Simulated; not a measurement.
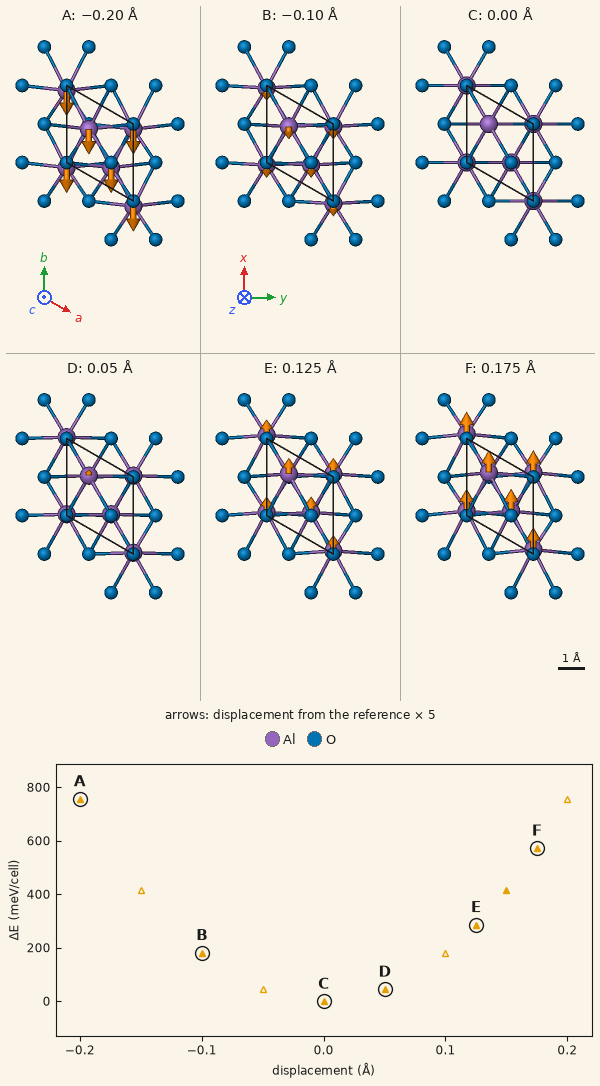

Energy scan for a crystal of Al₂O₃ (R3m), in which the whole Al sublattice is shifted rigidly, along Cartesian [1 0 0], all else fixed. The lettered frames are marked on the plot. Hollow markers are points alike by symmetry, not computed again. The picture is a ball-and-stick view of the conventional cell (3 times the calculation's cell), seen along the c axis. Orange arrows: displacements from the reference. Lengths and directions refer to the drawn axes.

The calculation used DFT r2SCAN, scalar-relativistic, plane waves, PAW. (plane-wave cutoff 500 eV; k-point mesh 12 × 12 × 12; occupations gaussian; smearing width 0.05 eV; no spin polarisation). Energies (free energies at the smearing named) are counted from the cell as listed in its source, which wasn't relaxed.

### Describe the profile.

The lowest computed point lies at the displacement 0.00 Å (0 meV/cell). The curvature at zero is about 36 eV/Å² per cell. The well is symmetric. At the highest point the shortest interatomic distance is 1.56 Å, against 1.73 Å in the reference. The distortion takes the space group from R3m to P1.

The computed points:

```tsv
displacement (Å)	ΔE (meV/cell)
−0.200	757
−0.150	416
−0.100	182
−0.050	45
0.000	0
0.050	45
0.100	182
0.125	287
0.150	416
0.175	573
0.200	757
```

Points that are alike by symmetry were computed once.

Time and hardware: 7 of the runs behind this (r2SCAN single point; inputs of 5 atoms) took 32 to 57 s of wall time each (median 56 s), on one thread of Arm Neoverse V2 or Intel Xeon 6975P-C (Granite Rapids). Launch command: `dft run input.yaml --threads 1 --pin off --max-ram 2560MiB --backend cpu --events-out ev --progress --plain --runs-dir out`. The hosts were shared, and the program was a development build.
